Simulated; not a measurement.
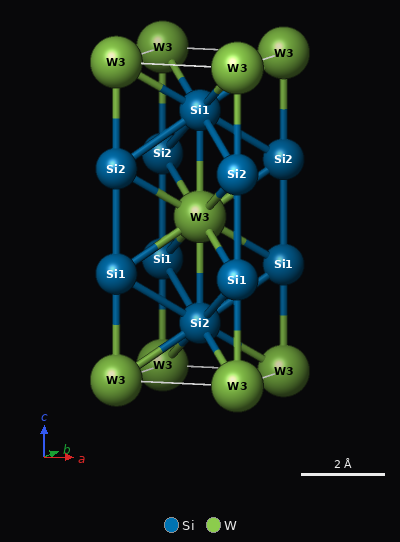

**Figure 1.** The structure as given in the input (ball-and-stick view of the cell 2 times as large as that of the calculation, set on its symmetry axes, seen slightly off an axis; atoms are numbered from 1 in the order of the input). An atom can appear more than once, as a periodic image. Near neighbours in the periodic cell (some may lie outside the picture): Si has 5 Si at 2.56 to 2.57 Å and 5 W at 2.56 to 2.59 Å; W has 10 Si at 2.56 to 2.59 Å.

**WSi2: a failed or faulty run and its cure**

System: WSi2 (I4/mmm, 3 atoms in the cell).
Method of run 1: DFT, PBE, plane waves, PAW, no spin polarisation.

The structure derives from an entry of the Crystallography Open Database. Some settings of this run were made unusual or wrong on purpose. Text and figures count atoms from 1; the logs count them from 0 in places.

Input file, run 1:
```yaml
crystal:
  lattice:
    - [-1.5660627283, 1.5660627283, 3.8744127033]
    - [1.5660627283, -1.5660627283, 3.8744127033]
    - [1.5660627283, 1.5660627283, -3.8744127033]
  atoms:
    - { symbol: Si, position: [0.3345744057, 0.3345744057, 0.0] }
    - { symbol: Si, position: [0.6654255943, 0.6654255943, 0.0] }
    - { symbol: W, position: [0.0, 0.0, 0.0] }
basis:
  ecutwfc: "50 eV"
kpoints:
  mp_grid: { grid: [20, 20, 20] }
hamiltonian:
  xc: pbe
scf:
  occupations: { method: gaussian, width: 0.15 }
  max_iter: 50
output:
  forces: true
  eigenvalues: true
  stress: true
```

Launched with:
```bash
dft run input.yaml --threads 2 --pin off --max-ram 5120MiB --backend cpu --events-out ev --progress --plain --runs-dir out
```

Hardware: 2 threads of Intel Xeon @ 2.50GHz (Skylake/Cascade Lake), 189 GiB of memory available, shared host.

Output, shortened to warnings, some set-up lines, iterations and results (run 1):
```
Warning: basis.ecutwfc = 50 eV is below the records' recommended 420 eV, and the density's cutoff is lower with it unless basis.ecutrho_ratio is high enough to keep the records' density cutoff: compare with a run at a higher cutoff
Basis set: ecut = 50 eV, 33 PW (Γ), exchange–correlation on 24×24×24 points (8 copies of the dense FFT grid, shifted against one another)
Symmetry: 16 space group operations
k-points: 641 of 8000
Initial density: superposition of atomic densities (neutral atoms: chi_scale 0, normalization atom), corrected by the library's trained network
[...]
SCF iter   1: F=—  HF=-11480.836432 eV  |F-HF|=—  |Δ(HF+E_count)|=         —  Δρ=5.59e-1  dr2=1.56e2  ethr=1.77e-3  ⟨swp⟩=1.0  Hψ=19592  notcnv=0
SCF iter   2: F=—  HF=-11421.308510 eV  |F-HF|=—  |Δ(HF+E_count)|=    5.95e1  Δρ=3.93e-1  dr2=7.96e1  ethr=1.77e-3  ⟨swp⟩=2.1  Hψ=24296  notcnv=0  defer=10
SCF iter   3: F=—  HF=-11361.474713 eV  |F-HF|=—  |Δ(HF+E_count)|=    5.98e1  Δρ=5.35e-2  dr2=1.27e0  ethr=1.77e-3  ⟨swp⟩=3.7  Hψ=33078  notcnv=0  defer=14
SCF iter   4: F=—  HF=-11360.582073 eV  |F-HF|=—  |Δ(HF+E_count)|=   8.93e-1  Δρ=5.97e-3  dr2=7.60e-3  ethr=1.77e-3  ⟨swp⟩=2.1  Hψ=17337  notcnv=0  defer=1
SCF iter   5: F=—  HF=-11360.579805 eV  |F-HF|=—  |Δ(HF+E_count)|=   2.27e-3  Δρ=1.34e-3  dr2=4.13e-4  ethr=3.46e-5  ⟨swp⟩=1.4  Hψ=10789  notcnv=0
SCF iter   6: F=—  HF=-11360.579668 eV  |F-HF|=—  |Δ(HF+E_count)|=   1.37e-4  Δρ=7.88e-5  dr2=1.73e-6  ethr=1.88e-6  ⟨swp⟩=1.5  Hψ=10683  notcnv=0
SCF iter   7: F=—  HF=-11360.592700 eV  |F-HF|=—  |Δ(HF+E_count)|=   1.30e-2  Δρ=9.07e-5  dr2=6.01e-6  ethr=4.55e-10  ⟨swp⟩=7.5  Hψ=47873  notcnv=0
SCF iter   8: F=—  HF=-11360.592699 eV  |F-HF|=—  |Δ(HF+E_count)|=   6.37e-7  Δρ=7.75e-5  dr2=4.35e-6  ethr=7.88e-9  ⟨swp⟩=1.0  Hψ=9613  notcnv=0
SCF iter   9: F=-11360.592698 eV  HF=-11360.592698 eV  |F-HF|=9.10e-9  |Δ(HF+E_count)|=   1.62e-6  Δρ=4.27e-6  dr2=1.18e-8  ethr=4.55e-10  ⟨swp⟩=2.7  Hψ=34294  notcnv=0
SCF 1 converged in 9 iterations: F = -11360.592698 eV  dr2 = 1.18e-8
SCF converged after 9 iterations
Free energy (F): -11360.592698 eV
Harris-Foulkes:  -11360.592698 eV  (|F-HF|=9.10e-9)
Internal energy: -11360.589327 eV  (E = F + TS)
E sigma→0 (E₀):  -11360.591012 eV
Entropy (-TS):   -0.003370 eV (-1.123 meV/atom)
Fermi energy:    22.870661 eV
--- Per-component energies (eV) ---
  E_band       = -27.320973
  E_kinetic    = 399.294499
  E_local      = -296.303503  (includes V_loc(G=0)·N_el)
  E_nonlocal   = 43.675273
  E_hartree    = 95.845158
  E_xc         = -346.286759
  E_vxc        = -306.431228  (∫ρ·V_xc dr)
  E_paw        = -9517.657374  (= ΣΔE_a)
  E_vpaw       = -58.946637  (= ΣTr[D̂ρ^β])
  E_aug_tail   = -0.298454  (compensation charges beyond the density's cutoff)
  E_ewald      = -1738.858166
  E_smearing   = -0.003370  (= −TS)
  E_closure    = 0.000000  (closes the sum)
  Σ components = -11360.592698   (vs F -11360.592698, Δ=0.00e0)
--- Forces (eV/Å), atoms counted from 1 ---
  atom   1  Si     0.00000000    -0.00000000     2.18098188
  atom   2  Si    -0.00000000     0.00000000    -2.18098188
  atom   3  W      0.00000000     0.00000000    -0.00000000
  max |Σ_I F_I| component: 4.44e-16 eV/Å
--- Stress (GPa, compression-positive) ---
    -1121.817716       0.000000       0.000000
        0.000000   -1121.817716      -0.000000
        0.000000      -0.000000   -1088.565699
  P = ⅓ Tr σ = -1110.7337 GPa (-11107.337 kbar)
```

What should be changed in this input?

A setting was made wrong on purpose: a cutoff far too low (`basis.ecutwfc`). The plane-wave basis is far from complete, so energies, forces and above all the stress are wrong. The run converged all the same; its numbers are those of the faulty input and shouldn't be used. Warnings of the run: the cutoff is below the recommended one.

A run of the same system that converges differs from this input as follows (lines with − go, lines with + come):
```diff
-  ecutwfc: "50 eV"
+  ecutwfc: 420
-  max_iter: 50
```

Output, shortened to warnings, some set-up lines, iterations and results (run 2):
```
Basis set: ecut = 420 eV, 761 PW (Γ), FFT grids on a1+a3, a2+a3, a3, exchange–correlation on 48×48×60 points (8 copies of the dense FFT grid, shifted against one another)
Symmetry: 16 space group operations
k-points: 641 of 8000
Initial density: superposition of atomic densities (neutral atoms: chi_scale 0, normalization atom), corrected by the library's trained network
[...]
SCF iter   1: F=—  HF=-11657.285271 eV  |F-HF|=—  |Δ(HF+E_count)|=         —  Δρ=3.84e-3  dr2=3.34e-3  ethr=1.77e-3  ⟨swp⟩=5.0  Hψ=55009  notcnv=0
SCF iter   2: F=—  HF=-11657.285191 eV  |F-HF|=—  |Δ(HF+E_count)|=   7.97e-5  Δρ=2.24e-3  dr2=1.35e-3  ethr=1.52e-5  ⟨swp⟩=1.0  Hψ=14744  notcnv=0
SCF iter   3: F=—  HF=-11657.285052 eV  |F-HF|=—  |Δ(HF+E_count)|=   1.39e-4  Δρ=2.31e-4  dr2=1.79e-5  ethr=6.13e-6  ⟨swp⟩=2.1  Hψ=13131  notcnv=0
SCF iter   4: F=—  HF=-11657.285043 eV  |F-HF|=—  |Δ(HF+E_count)|=   8.47e-6  Δρ=7.55e-5  dr2=1.69e-6  ethr=8.12e-8  ⟨swp⟩=2.1  Hψ=13805  notcnv=0
SCF iter   5: F=—  HF=-11657.285043 eV  |F-HF|=—  |Δ(HF+E_count)|=   1.38e-7  Δρ=3.10e-5  dr2=3.90e-7  ethr=7.66e-9  ⟨swp⟩=1.0  Hψ=9622  notcnv=0
SCF iter   6: F=-11657.285043 eV  HF=-11657.285043 eV  |F-HF|=3.46e-8  |Δ(HF+E_count)|=   4.73e-8  Δρ=9.13e-6  dr2=4.92e-8  ethr=4.55e-10  ⟨swp⟩=4.6  Hψ=33692  notcnv=0
SCF 1 converged in 6 iterations: F = -11657.285043 eV  dr2 = 4.92e-8
SCF converged after 6 iterations
Free energy (F): -11657.285043 eV
Harris-Foulkes:  -11657.285043 eV  (|F-HF|=3.46e-8)
Internal energy: -11657.282425 eV  (E = F + TS)
E sigma→0 (E₀):  -11657.283734 eV
Entropy (-TS):   -0.002618 eV (-0.873 meV/atom)
Fermi energy:    17.994038 eV
--- Per-component energies (eV) ---
  E_band       = -55.719015
  E_kinetic    = 548.070713
  E_local      = -907.218982  (includes V_loc(G=0)·N_el)
  E_nonlocal   = 51.696642
  E_hartree    = 362.415386
  E_xc         = -384.491495
  E_vxc        = -341.955757  (∫ρ·V_xc dr)
  E_paw        = -9588.896480  (= ΣΔE_a)
  E_vpaw       = -131.148019  (= ΣTr[D̂ρ^β])
  E_aug_tail   = -0.000043  (compensation charges beyond the density's cutoff)
  E_ewald      = -1738.858166
  E_smearing   = -0.002618  (= −TS)
  E_closure    = 0.000000  (closes the sum)
  Σ components = -11657.285043   (vs F -11657.285043, Δ=0.00e0)
--- Forces (eV/Å), atoms counted from 1 ---
  atom   1  Si     0.00000000    -0.00000000    -0.22917315
  atom   2  Si    -0.00000000     0.00000000     0.22917315
  atom   3  W      0.00000000     0.00000000     0.00000000
  max |Σ_I F_I| component: 5.55e-17 eV/Å
--- Stress (GPa, compression-positive) ---
       21.153436       0.000000      -0.000000
        0.000000      21.153436       0.000000
        0.000000       0.000000      16.386185
  P = ⅓ Tr σ = 19.5644 GPa (195.644 kbar)
```

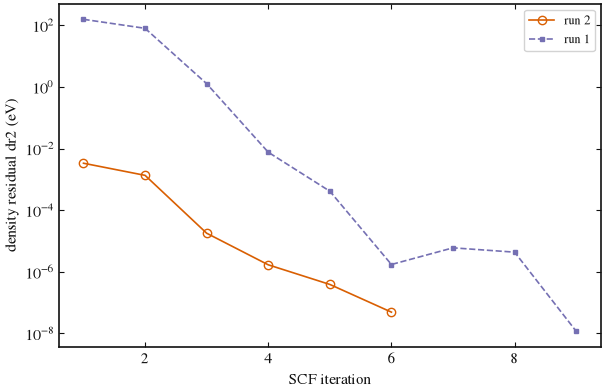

**Figure 2.** Convergence of the two runs: density residual dr2 against the SCF iteration. Run 2 takes 6 iterations in all, and run 1 takes 9.

The two runs side by side:

| quantity | run 1 | run 2 |
| --- | --- | --- |
| outcome | converged | converged |
| free energy per atom (eV) | −3786.8642 | −3885.7617 |
| energy per atom, smearing taken to zero (eV) | −3786.8637 | −3885.7612 |
| gap on the mesh (eV) | 0.00 | 0.00 |
| pressure (GPa) | −1110.73 | 19.56 |
| largest force (eV/Å) | 2.181 | 0.229 |
| SCF iterations | 9 | 6 |
| irreducible k-points | 641 | 641 |
| plane waves at Γ | 33 | 761 |
| wall time (shared host) | 6.2 s | 21 s |

The free energy of run 2 is 98897.4 meV per atom lower, which comes mainly from the change of cutoff or grids; a solver setting shouldn't move a converged energy. The pressure goes from −1110.73 to 19.56 GPa. The largest force goes from 2.181 to 0.229 eV/Å. More plane waves can only lower the energy of a fixed Hamiltonian, so the higher cutoff gives the lower value. The lower cutoff gives the lower pressure, as an incomplete plane-wave basis does (Pulay stress). The SCF takes 6 iterations against 9. The plane waves at Γ go from 33 to 761. On the same kind of shared host run 2 took about 3.4 times as long.

Notes on run 2: Spin–orbit coupling is left out, which matters for W. The cell is under a pressure of 19.6 GPa at this level, so it is not at its volume of zero pressure.
